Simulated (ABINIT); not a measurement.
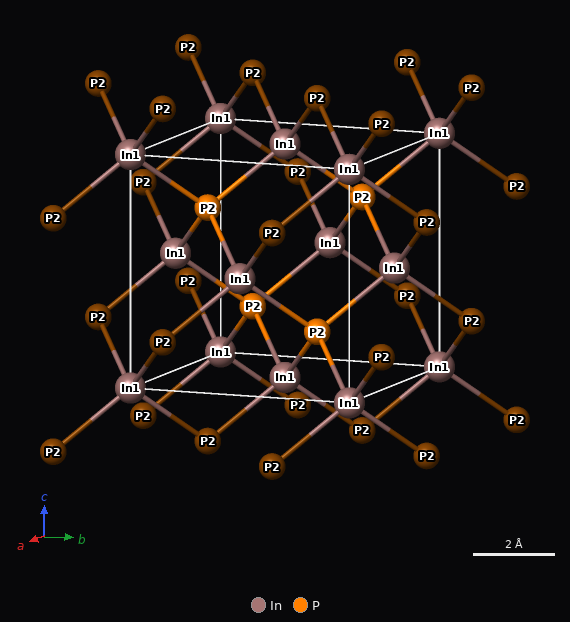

*The structure (ball-and-stick view of the cell 4 times as large as that of the calculation, set on its symmetry axes, seen slightly off an axis; neighbours outside the cell are drawn fainter; atoms are numbered from 1 in the order of the input). An atom can appear more than once, as a periodic image.*

# Single-point calculation of InP

- system: InP (F-43m, 2 atoms in the cell)
- method: Kohn-Sham DFT of a periodic cell, BLYP, JTH PAW PBE v2.0 sp, no spin polarisation (ABINIT 10.8.3)

The structure derives from an entry of the Crystallography Open Database.

Output:
```
.Version 10.8.3 of ABINIT
 Symmetries : space group F-4 3 m (#216); Bravais cF (face-center cubic)
================================================================================
 Values of the parameters that define the memory need of the present run
     intxc =       0    ionmov =       0      iscf =      17    lmnmax =      13
     lnmax =       5     mgfft =      40  mpssoang =       3    mqgrid =    3001
     natom =       2  nloc_mem =       2    nspden =       1   nspinor =       1
    nsppol =       1      nsym =      24    n1xccc =       1    ntypat =       2
    occopt =       6   xclevel =       2
       mpw =        2640          nfft =       64000          nkpt =          29
 PAW method is used; the additional fine FFT grid is defined by:
   mgfftf=        54    nfftf =    157464
================================================================================
================================================================================

--------------------------------------------------------------------------------
------------- Echo of variables that govern the present computation ------------
--------------------------------------------------------------------------------
 -outvars: echo values of preprocessed input variables --------
            acell      1.8897261259E+00  1.8897261259E+00  1.8897261259E+00 Bohr
              amu      1.14820000E+02  3.09737620E+01
             ecut      2.95000000E+01 Hartree
           enunit           2
              ixc     -106131
         kptrlatt        8    0    0      0    8    0      0    0    8
          kptrlen      6.26535348E+01
            natom           2
            nband           8
            ngfft          40      40      40
          ngfftdg          54      54      54
             nkpt          29
            nstep         100
             nsym          24
           ntypat           2
           occopt           6
        pawecutdg      5.72000000E+01 Hartree
         pawxcdev           0
           prtden           0
        prtebands           0
           prteig           0
            prtwf           0
            rprim      0.0000000000E+00  2.9305000000E+00  2.9305000000E+00
                       2.9305000000E+00  0.0000000000E+00  2.9305000000E+00
                       2.9305000000E+00  2.9305000000E+00  0.0000000000E+00
          spgroup         216
           tolvrs      1.00000000E-09
           tsmear      1.83746611E-03 Hartree
            typat      1  2
           useylm           1
           xangst      0.0000000000E+00  0.0000000000E+00  0.0000000000E+00
                       4.3957500000E+00  4.3957500000E+00  4.3957500000E+00
            xcart      0.0000000000E+00  0.0000000000E+00  0.0000000000E+00
                       8.3067636180E+00  8.3067636180E+00  8.3067636180E+00
             xred      0.0000000000E+00  0.0000000000E+00  0.0000000000E+00
                       7.5000000000E-01  7.5000000000E-01  7.5000000000E-01
            znucl       49.00000   15.00000

================================================================================

 chkinp: Checking input parameters for consistency.

================================================================================
== DATASET  1 ==================================================================

--- !DatasetInfo
iteration_state: {dtset: 1, }
dimensions: {natom: 2, nkpt: 29, mband: 8, nsppol: 1, nspinor: 1, nspden: 1, mpw: 2640, }
cutoff_energies: {ecut:  29.5, pawecutdg:  57.2, }
electrons: {nelect:   8.00000000E+00, charge:   0.00000000E+00, occopt:   6.00000000E+00, tsmear:   1.83746611E-03, }
meta: {optdriver: 0, ionmov: 0, optcell: 0, iscf: 17, paral_kgb: 0, }
...

 Real(R)+Recip(G) space primitive vectors, cartesian coordinates (Bohr,Bohr^-1):
 R(1)=  0.0000000  5.5378424  5.5378424  G(1)= -0.0902879  0.0902879  0.0902879
 R(2)=  5.5378424  0.0000000  5.5378424  G(2)=  0.0902879 -0.0902879  0.0902879
 R(3)=  5.5378424  5.5378424  0.0000000  G(3)=  0.0902879  0.0902879 -0.0902879
 Unit cell volume ucvol=  3.3966576E+02 bohr^3
 Angles (23,13,12)=  6.00000000E+01  6.00000000E+01  6.00000000E+01 degrees

 Coarse grid specifications (used for wave-functions):

 getcut: wavevector=  0.0000  0.0000  0.0000  ngfft=  40  40  40
         ecut(hartree)=     29.500   => boxcut(ratio)=   2.08895

 Fine grid specifications (used for densities):

 getcut: wavevector=  0.0000  0.0000  0.0000  ngfft=  54  54  54
         ecut(hartree)=     57.200   => boxcut(ratio)=   2.02593

--- Pseudopotential description ------------------------------------------------
- pspini: atom type   1  psp file is ./In.GGA_PBE-JTH_sp.xml
 Pseudopotential format is: paw10
 basis_size (lnmax)=  5 (lmn_size= 13), orbitals=   0   0   1   1   2
 Spheres core radius: rc_sph= 2.90115454
 Shapefunction is SIN type: shapef(r)=[sin(pi*r/rshp)/(pi*r/rshp)]**2
 Radius for shape functions =  2.20905649
 Compensation charge density is not taken into account in XC energy/potential

- pspini: atom type   2  psp file is ./P.GGA_PBE-JTH.xml
 Pseudopotential format is: paw10
 basis_size (lnmax)=  4 (lmn_size=  8), orbitals=   0   0   1   1
 Spheres core radius: rc_sph= 1.60765221
 Shapefunction is SIN type: shapef(r)=[sin(pi*r/rshp)/(pi*r/rshp)]**2
 Radius for shape functions =  1.60765221
 Compensation charge density is not taken into account in XC energy/potential

   2.29043081E+02                                ecore*ucvol(ha*bohr**3)
--------------------------------------------------------------------------------

================================================================================

--- !BeginCycle
iteration_state: {dtset: 1, }
solver: {iscf: 17, nstep: 100, nline: 4, wfoptalg: 10, }
tolerances: {tolvrs: 1.00E-09, }
...

     iter   Etot(hartree)      deltaE(h)  residm     nres2
 ETOT  1  -8.6564925978721    -8.656E+00 4.594E-02 5.607E+00
 ETOT  2  -8.7059353467042    -4.944E-02 2.256E-03 5.189E-01
 ETOT  3  -8.7052457370578     6.896E-04 2.697E-04 8.892E-02
 ETOT  4  -8.7052552888803    -9.552E-06 1.346E-04 3.678E-03
 ETOT  5  -8.7052795575124    -2.427E-05 2.708E-04 1.189E-04
 ETOT  6  -8.7052797373234    -1.798E-07 1.049E-04 5.525E-06
 ETOT  7  -8.7052797214952     1.583E-08 1.916E-04 2.271E-07
 ETOT  8  -8.7052797221765    -6.812E-10 5.939E-05 4.779E-08
 ETOT  9  -8.7052797223487    -1.722E-10 1.011E-04 4.851E-09
 ETOT 10  -8.7052797223819    -3.316E-11 2.748E-05 1.063E-10

 At SCF step   10       nres2   =  1.06E-10 < tolvrs=  1.00E-09 =>converged.

 Cartesian components of stress tensor (hartree/bohr^3)
  sigma(1 1)= -3.10914297E-04  sigma(3 2)=  0.00000000E+00
  sigma(2 2)= -3.10914297E-04  sigma(3 1)=  0.00000000E+00
  sigma(3 3)= -3.10914297E-04  sigma(2 1)=  0.00000000E+00

--- !ResultsGS
iteration_state: {dtset: 1, }
comment   : Summary of ground state results
lattice_vectors:
- [  0.0000000,   5.5378424,   5.5378424, ]
- [  5.5378424,   0.0000000,   5.5378424, ]
- [  5.5378424,   5.5378424,   0.0000000, ]
lattice_lengths: [   7.83169,    7.83169,    7.83169, ]
lattice_angles: [ 60.000,  60.000,  60.000, ] # degrees, (23, 13, 12)
lattice_volume:   3.3966576E+02
convergence: {deltae: -3.316E-11, res2:  1.063E-10, residm:  2.748E-05, diffor: null, }
etotal    :  -8.70527972E+00
entropy   :   0.00000000E+00
fermie    :   1.00806133E-01
cartesian_stress_tensor: # hartree/bohr^3
- [ -3.10914297E-04,   0.00000000E+00,   0.00000000E+00, ]
- [  0.00000000E+00,  -3.10914297E-04,   0.00000000E+00, ]
- [  0.00000000E+00,   0.00000000E+00,  -3.10914297E-04, ]
pressure_GPa:   9.1474E+00
xred      :
- [  0.0000E+00,   0.0000E+00,   0.0000E+00, In]
- [  7.5000E-01,   7.5000E-01,   7.5000E-01,  P]
cartesian_forces: # hartree/bohr
- [ -0.00000000E+00,  -1.13959314E-30,   7.59728762E-31, ]
- [ -0.00000000E+00,   1.13959314E-30,  -7.59728762E-31, ]
force_length_stats: {min:   1.36962050E-30, max:   1.36962050E-30, mean:   1.36962050E-30, }
...

 Integrated electronic density in atomic spheres:
 ------------------------------------------------
 Atom  Sphere_radius  Integrated_density
    1        2.90115          2.39836372
    2        1.60765          1.61464722

================================================================================

 ----iterations are completed or convergence reached----

 Mean square residual over all n,k,spin=   12.564E-08; max=  27.479E-06
 reduced coordinates (array xred) for    2 atoms
       0.000000000000      0.000000000000      0.000000000000
       0.750000000000      0.750000000000      0.750000000000
 rms dE/dt=  6.4267E-30; max dE/dt=  1.2622E-29; dE/dt below (all hartree)
    1       0.000000000000     -0.000000000000      0.000000000000
    2       0.000000000000      0.000000000000      0.000000000000

 cartesian coordinates (angstrom) at end:
    1      0.00000000000000     0.00000000000000     0.00000000000000
    2      4.39575000000000     4.39575000000000     4.39575000000000

 cartesian forces (hartree/bohr) at end:
    1     -0.00000000000000    -0.00000000000000     0.00000000000000
    2     -0.00000000000000     0.00000000000000    -0.00000000000000
 frms,max,avg= 7.9075077E-31 1.1395931E-30   0.000E+00  0.000E+00  0.000E+00 h/b

 cartesian forces (eV/Angstrom) at end:
    1     -0.00000000000000    -0.00000000000000     0.00000000000000
    2     -0.00000000000000     0.00000000000000    -0.00000000000000
 frms,max,avg= 4.0662039E-29 5.8600236E-29   0.000E+00  0.000E+00  0.000E+00 e/A
 length scales=  1.889726125908  1.889726125908  1.889726125908 bohr
              =  1.000000000000  1.000000000000  1.000000000000 angstroms
 Fermi (or HOMO) energy (hartree) =   0.10081   Average Vxc (hartree)=  -0.31342
 Eigenvalues (hartree) for nkpt=  29  k points:
 kpt#   1, nband=  8, wtk=  0.00195, kpt=  0.0000  0.0000  0.0000 (reduced coord)
  -0.33644    0.08674    0.08674    0.08674    0.11234    0.23946    0.23946    0.23946
      occupation numbers for kpt#   1
   2.00000    2.00000    2.00000    2.00000    0.00000    0.00000    0.00000    0.00000
 prteigrs : prtvol=0 or 1, do not print more k-points.

 Fermi (or HOMO) energy (eV) =   2.74307   Average Vxc (eV)=  -8.52870
 Eigenvalues (   eV  ) for nkpt=  29  k points:
 kpt#   1, nband=  8, wtk=  0.00195, kpt=  0.0000  0.0000  0.0000 (reduced coord)
  -9.15487    2.36035    2.36035    2.36035    3.05689    6.51609    6.51609    6.51609
 prteigrs : prtvol=0 or 1, do not print more k-points.

--- !EnergyTerms
iteration_state     : {dtset: 1, }
comment             : Components of total free energy in Hartree
kinetic             :  3.26432662469533E+00
hartree             :  1.10264486127391E+00
xc                  : -5.91390335375559E+00
Ewald energy        : -8.12335275339701E+00
psp_core            :  6.74319008858976E-01
local_psp           : -4.43887950148767E+00
PAW spherical_terms :  4.72956640575493E+00
internal            : -8.70527870805713E+00
'-kT*entropy'       : -1.79601629240910E-18
total_energy        : -8.70527870805713E+00
total_energy_eV     : -2.36882701303857E+02
...

--- !EnergyTermsDC
iteration_state     : {dtset: 1, }
comment             : '"Double-counting" decomposition of free energy'
band_energy         : -6.69022202706567E-01
Ewald energy        : -8.12335275339701E+00
psp_core            :  6.74319008858976E-01
xc_dc               : -3.36780658066383E+00
PAW spherical_terms :  2.78058280552657E+00
internal            : -8.70527972238187E+00
'-kT*entropy'       : -1.79601629240910E-18
total_energy_dc     : -8.70527972238187E+00
total_energy_dc_eV  : -2.36882728905039E+02
...

--- !EnergyTermsWithPAWCore
iteration_state     : {dtset: 1, }
comment             : 'Components of total free energy, including PAW core contributions'
Total energy        : -6.22457242483975E+03
Total energy DC     : -6.22457242585407E+03
Total energy (eV)   : -1.69379244468397E+05
Total energy DC (eV): -1.69379244495998E+05
...

 Cartesian components of stress tensor (hartree/bohr^3)
  sigma(1 1)= -3.10914297E-04  sigma(3 2)=  0.00000000E+00
  sigma(2 2)= -3.10914297E-04  sigma(3 1)=  0.00000000E+00
  sigma(3 3)= -3.10914297E-04  sigma(2 1)=  0.00000000E+00

-Cartesian components of stress tensor (GPa)         [Pressure=  9.1474E+00 GPa]
- sigma(1 1)= -9.14741443E+00  sigma(3 2)=  0.00000000E+00
- sigma(2 2)= -9.14741443E+00  sigma(3 1)=  0.00000000E+00
- sigma(3 3)= -9.14741443E+00  sigma(2 1)=  0.00000000E+00

== END DATASET(S) ==============================================================
================================================================================

 -outvars: echo values of variables after computation  --------
            acell      1.8897261259E+00  1.8897261259E+00  1.8897261259E+00 Bohr
           etotal     -8.7052797224E+00
            fcart     -0.0000000000E+00 -1.1395931434E-30  7.5972876225E-31
                      -0.0000000000E+00  1.1395931434E-30 -7.5972876225E-31
            rprim      0.0000000000E+00  2.9305000000E+00  2.9305000000E+00
                       2.9305000000E+00  0.0000000000E+00  2.9305000000E+00
                       2.9305000000E+00  2.9305000000E+00  0.0000000000E+00
           strten     -3.1091429696E-04 -3.1091429696E-04 -3.1091429696E-04
                       0.0000000000E+00  0.0000000000E+00  0.0000000000E+00
           xangst      0.0000000000E+00  0.0000000000E+00  0.0000000000E+00
                       4.3957500000E+00  4.3957500000E+00  4.3957500000E+00
             xred      0.0000000000E+00  0.0000000000E+00  0.0000000000E+00
                       7.5000000000E-01  7.5000000000E-01  7.5000000000E-01
 Calculation completed.
```

This output came from the following input.

The input:
```
# Pseudopotentials
pp_dirpath "./"
pseudos "In.GGA_PBE-JTH_sp.xml, P.GGA_PBE-JTH.xml"

# Structure
acell 3*1.0 Angstrom
rprim
     0.0000000000     2.9305000000     2.9305000000
     2.9305000000     0.0000000000     2.9305000000
     2.9305000000     2.9305000000     0.0000000000
ntypat 2
znucl 49 15
natom 2
typat 1 2
xcart
     0.0000000000     0.0000000000     0.0000000000
     4.3957500000     4.3957500000     4.3957500000 Angstrom

# Plane-wave basis
ecut 29.5
pawecutdg 57.2
pawxcdev 0

# k points
kptopt 1
ngkpt 8 8 8
nshiftk 1
shiftk 0.0 0.0 0.0

# Exchange and correlation
ixc -106131

# Bands and occupations
nband 8
occopt 6
tsmear 0.05 eV

# SCF cycle
nstep 100
tolvrs 1.0e-9

# Output
iomode 3
prtwf 0
prtden 0
prteig 0
prtebands 0
enunit 2
```

Launch command:
```bash
abinit run.abi > log 2>&1
```

Key numbers:

```tsv
quantity	value
outcome	converged
space group (tolerance 0.01 Å)	F-43m (216)
electrons treated	8
free energy	−236.8827 eV
Fermi energy	2.743 eV
gap on the k-point mesh	0.70 eV
pressure	9.15 GPa
largest force (length of the vector)	under 0.001 eV/Å
hardware	1 thread of Arm Neoverse V2, 24 GiB of memory available, shared host
wall time	17 s
peak memory	0.16 GiB
```

The cell is under a pressure of 9.1 GPa at this level, so it is not at its volume of zero pressure.
